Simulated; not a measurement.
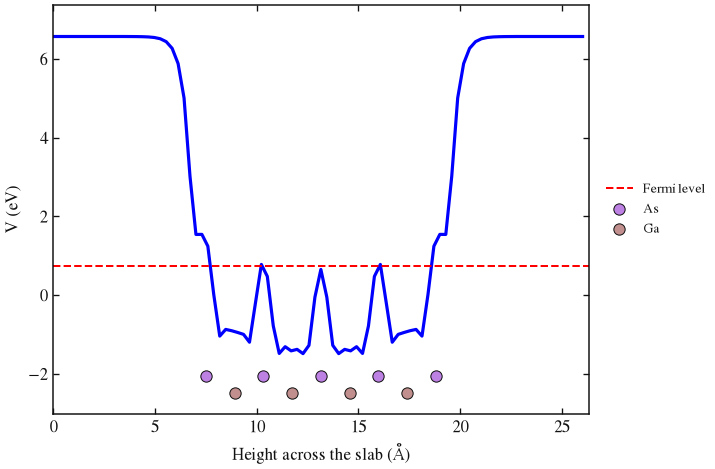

Plane-averaged electrostatic potential energy of an electron across the slab; circles at the bottom mark the heights of the atoms.

System: a (100) slab cut from GaAs (F-43m), unrelaxed, of composition Ga₄As₅ (not the bulk's), ended by As planes, 9 atoms in the cell; a = 4.00 Å, b = 4.00 Å, c = 26.32 Å, α = 90.00°, β = 90.00°, γ = 90.00°.

Computed with an electronic-structure code: DFT PBEsol, scalar-relativistic, plane waves, PAW, no spin polarisation, 9×9×1 k mesh.

> What is the work function?

The work function is 5.82 eV, the same on both faces. The two vacuum levels agree, so the slab has no net dipole along its normal.

> How thick are slab and vacuum?

The outermost atoms are 11.3 Å apart, which leaves 15.0 Å of vacuum in a cell 26.3 Å high.

Timing: the PBEsol single point behind this (9 atoms in its input) took 98 s of wall time on one thread (processor not recorded). The program was a development build.
